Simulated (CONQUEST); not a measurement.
**Converge calculation, with input and output: ZrSe2**

The run: converge calculation of ZrSe2 (6 atoms in the cell). Method and program: Kohn-Sham DFT of a periodic cell, PBE, PseudoDojo NC PBE, no spin polarisation (CONQUEST 1.3).

The structure derives from an entry of the Crystallography Open Database. It belongs to a series of runs on one base structure; here: scf_tolerance = 1e-05.

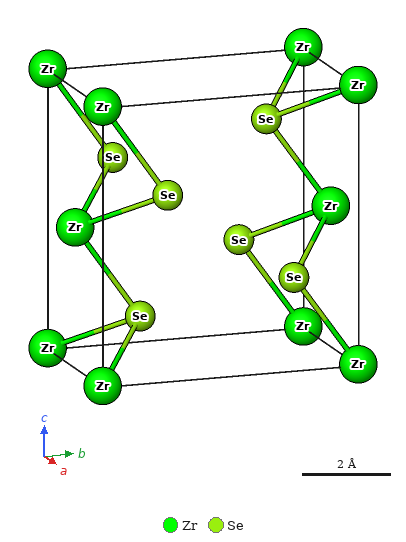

*The structure as given in the input (ball-and-stick view of the cell of the calculation, seen slightly off an axis).*

Near neighbours in the crystal (not all of them lie inside the picture): Zr has 6 Se at 2.66 to 2.72 Å; Se has 3 Zr at 2.66 to 2.72 Å.

**The input**
```
IO.Title ZrSe2
IO.Coordinates coords.dat
IO.FractionalAtomicCoords T
IO.Iprint 2
IO.Iprint_init 1
General.NumberOfSpecies 2
General.PseudopotentialType hamann
AtomMove.TypeOfRun static
AtomMove.FullStress T
Grid.GridCutoff 120
DM.SolutionMethod diagon
Diag.MPMesh T
Diag.GammaCentred T
Diag.MPMeshX 5
Diag.MPMeshY 3
Diag.MPMeshZ 3
Diag.kT 0.00183747
minE.SCTolerance 1e-05
SC.MaxIters 100
IO.AtomChargeOutput T
%block ChemicalSpeciesLabel
1 91.220 Zr
2 78.960 Se
%endblock
```

Run on 1 thread of AMD EPYC (Zen 3), 24 GiB of memory available, shared host.

Launch command:
```bash
OMP_NUM_THREADS=1 Conquest
```

**The program's output**
```
Simulation cell dimensions:     7.1772 a0 x    11.7012 a0 x    12.4312 a0

      Atomic coordinates (a0)
         Atom         X         Y         Z  Species
            1    3.5523   11.6993    6.2742        1
            2    7.1409   11.6993    0.0586        1
            3    3.5343    8.7577   10.3773        2
            4    7.1229    8.7577    4.1617        2
            5    0.0447    2.9463    8.3185        2
            6    3.6333    2.9463    2.1029        2

         Monkhorst-Pack mesh:   5 x   3 x   3 gamma-centred
        This calculation includes non-local pseudopotentials,
         with a maximum core radius of      8.21534024

    Job title: ZrSe2
    Job to be run: static calculation

    Ground state search:
      Support functions represented with PAO basis
      1:1 PAO to SF mapping
      Non-spin-polarised electrons
      Solving for the K matrix using diagonalisation
      Using Fermi-Dirac smearing

    Integration grid size:     36 x   60 x   64

    Integration grid spacing:  0.199 a0 x 0.195 a0 x 0.194 a0

    Number of species:  2
    --------------------------------------------------------
    |   #  mass (au)  Charge (e)  SF Rad (a0)  NSF  Label  |
    --------------------------------------------------------
    |   1     91.220      12.000        8.573   13  Zr     |
    |   2     78.960      16.000        6.579   14  Se     |
    --------------------------------------------------------
          SCF tolerance:                 0.00001000
          SCF iterations:               100

    The functional used will be GGA PBE96

           radial cut-off to be used is taken to be max PAO cut-off radius for this species:    8.215340

           greatest ang. mom. for making density from PAOs:  2

           radial cut-off to be used is taken to be max PAO cut-off radius for this species:    6.366323

           greatest ang. mom. for making density from PAOs:  2
    Minimum blocs/proc is     2160. Maximum blocs/proc is     2160
    set_atom_dens: In set_atomic_density, electrons :      88.000000000000
 matrix_size & matrix_size_padH =           82          82

    Screened ion int: energy:    -441.946910914212 Ha

    new_SC_potl: Starting.  Tolerance:  0.10000E-04

    PulayMixSC: Starting Pulay mixing, A_up =  0.500 A_dn =  0.500
    PulayMixSC: Spin non-polarised calculation.
          Harris-Foulkes Energy            :      -586.417170246714932 Ha
          (TS=0 as O(N) or entropic contribution is negligible)
          DFT Total Energy                 :      -586.300866092338993 Ha
          Total number of electrons        :        87.999999999999559
    PulayMixSC: Pulay iteration     1 residual:              0.15019E-02
          Harris-Foulkes Energy            :      -586.409741037266031 Ha
          GroundState Energy (E-(1/2)TS)   :      -586.410315811711826 Ha
          Free Energy (E-TS)               :      -586.410890586157507 Ha
          DFT Total Energy                 :      -586.208794076531831 Ha
          Total number of electrons        :        88.000039846601027
    PulayMixSC: Pulay iteration     2 residual:              0.12743E-02
          Harris-Foulkes Energy            :      -586.388071428906869 Ha
          GroundState Energy (E-(1/2)TS)   :      -586.388073924436753 Ha
          Free Energy (E-TS)               :      -586.388076419966637 Ha
          DFT Total Energy                 :      -586.339756866745233 Ha
          Total number of electrons        :        88.000052185194960
    PulayMixSC: Pulay iteration     3 residual:              0.69030E-03
          Harris-Foulkes Energy            :      -586.377332528174520 Ha
          GroundState Energy (E-(1/2)TS)   :      -586.377404605301422 Ha
          Free Energy (E-TS)               :      -586.377476682428323 Ha
          DFT Total Energy                 :      -586.376109124591608 Ha
          Total number of electrons        :        88.000074350505869
    PulayMixSC: Pulay iteration     4 residual:              0.13308E-03
          Harris-Foulkes Energy            :      -586.377122593235413 Ha
          GroundState Energy (E-(1/2)TS)   :      -586.377185307728723 Ha
          Free Energy (E-TS)               :      -586.377248022221920 Ha
          DFT Total Energy                 :      -586.377024076187922 Ha
          Total number of electrons        :        88.000083602791889
    PulayMixSC: Pulay iteration     5 residual:              0.38942E-04
          Harris-Foulkes Energy            :      -586.377118371972756 Ha
          GroundState Energy (E-(1/2)TS)   :      -586.377170628018803 Ha
          Free Energy (E-TS)               :      -586.377222884064849 Ha
          DFT Total Energy                 :      -586.377106547528001 Ha
          Total number of electrons        :        88.000083647539725
    PulayMixSC: Pulay iteration     6 residual:              0.11780E-04
          Harris-Foulkes Energy            :      -586.377111492481390 Ha
          GroundState Energy (E-(1/2)TS)   :      -586.377165732218486 Ha
          Free Energy (E-TS)               :      -586.377219971955583 Ha
          DFT Total Energy                 :      -586.377110820420739 Ha
          Total number of electrons        :        88.000084283922334
    PulayMixSC: Pulay iteration     7 residual:              0.29224E-05
    PulayMixSC: Reached SCF tolerance of  0.29224E-05 after      7 iterations
      | Number of electrons      =        88.000084
      |* band energy as 2Tr[K.H] =      -112.911474604979531 Ha
      |  screened ion-ion energy =      -441.946910914212197 Ha
      |  Ha correction           =         0.771840273695342 Ha
      |  XC correction           =       -32.290787720961418 Ha
      | GS Energy as E-(1/2)TS   =      -586.377165732218486 Ha
      | Free Energy as E-TS      =      -586.377219971955583 Ha
      |* Harris-Foulkes energy   =      -586.377111492481390 Ha
      |* DFT total energy        =      -586.377110820420739 Ha
      |  estimated accuracy      =        -0.000000672060651 Ha

    force: Forces on atoms (Ha/a0)
    force:  Atom   X              Y              Z
    force:     1   0.0004528561   0.0002060744  -0.0007446381
    force:     2   0.0004528561   0.0002060744  -0.0007446381
    force:     3   0.0031902518  -0.0112621543   0.0004162171
    force:     4   0.0031902518  -0.0112621543   0.0004162171
    force:     5  -0.0040150073   0.0109437521   0.0006709855
    force:     6  -0.0040150073   0.0109437521   0.0006709855

    force: Maximum force :        0.01126215(Ha/a0) on atom         4 in y direction
    force: Force Residual:        0.00956252 Ha/a0
    force: Total stress:         -2.21881707     1.06739021     0.40484111 GPa
                             1.06739021    -4.16202885     0.09564215
                             0.40484111     0.09564215    -1.76384504
    force: Average pressure:      2.71489699 GPa

    force: Finished force
    get_E_and_F: Change in energy during last step of electronic optimisation:  0.68795E-05

    BIBLIOGRAPHY: Please consider citing the following references in the conquest.bib file

    CONQUEST:         Bowler2002pt, Miyazaki2004, Nakata2020
    Basis:            Bowler2019
    DM:               Bowler:2006xr
    Pseudopotentials: Hamann2013, Bowler2019
    XC functional:    Perdew1996
```

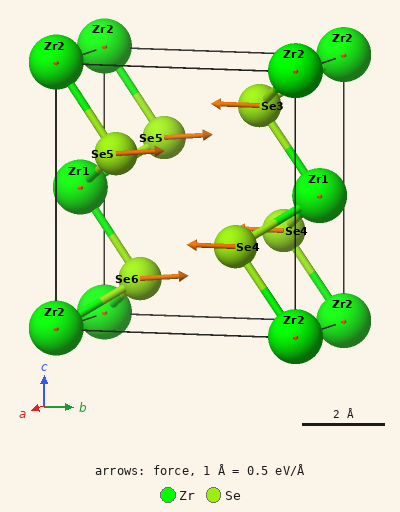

*Forces on the atoms as orange arrows (ball-and-stick view of the cell of the calculation, seen slightly off an axis; atoms are numbered from 1 in the order of the input).*

The largest act on all 4 Se atoms (0.60 eV/Å). The geometry is not a stationary point of this energy.

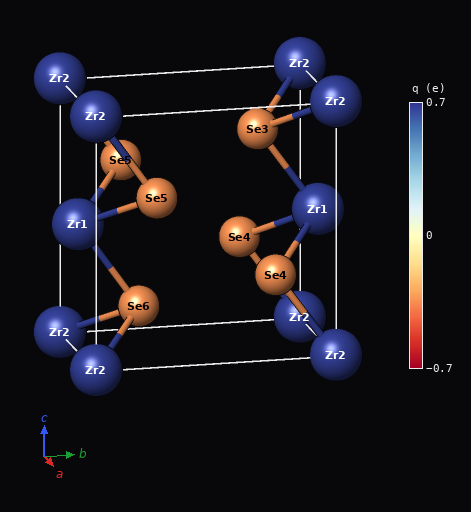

*Mulliken charges, as the colour of each atom (ball-and-stick view of the cell of the calculation, seen slightly off an axis; atoms are numbered from 1 in the order of the input).*

By element: Zr +0.67 and Se −0.34 e.

**Summary**

| quantity | value |
| --- | --- |
| outcome | converged |
| space group (tolerance 0.01 Å) | P1 (1) |
| electrons treated | 88 |
| free energy | −15956.1370 eV |
| Fermi energy of the self-consistent step | −5.388 eV |
| gap on the k-point mesh | 0.26 eV |
| pressure | 2.71 GPa |
| largest force (length of the vector) | 0.602 eV/Å |
| wall time | 36 s |
| peak memory | 0.73 GiB |

**Remarks**

Points of doubt noted for this run: small atomic basis.
